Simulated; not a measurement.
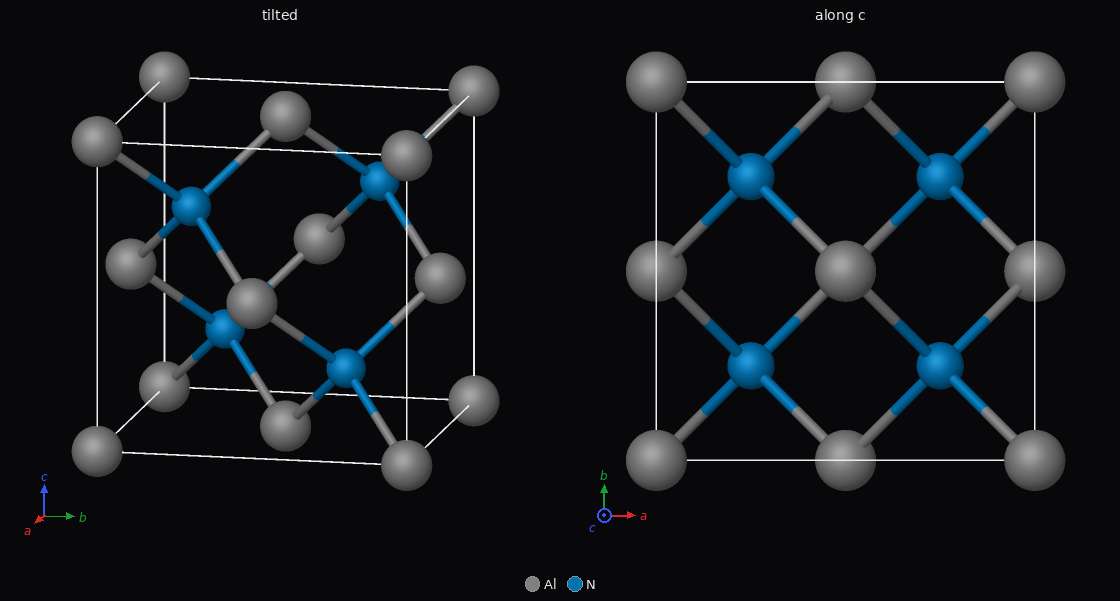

A ball-and-stick rendering, viewed slightly off an axis and along the c axis. The parallelepiped is the conventional unit cell.

The bonds drawn are Al–N up to 2.39 Å (cut-off distances).

Find the formula by counting the atoms in the cell.

Answer. AlN. The cell holds 4 Al, 4 N, counting shared atoms by their share.

Determine the space group.

Answer. F-43m (No. 216), with Al on 4a and N on 4c.

Name the structure type.

Answer. Zinc blende (sphalerite type).

Describe the bonded network.

Answer. The bonds build a three-dimensional framework.

Starting structure: a structure listed in the Materials Project. The cell was then strained or its atoms displaced on purpose. The program was used for an electronic-structure calculation on it.

Cost: the PBE phonon run behind this took 28 s of wall time on one thread of Arm Neoverse V1, with a peak memory of 0.45 GiB. The host was shared, and the program was a development build.
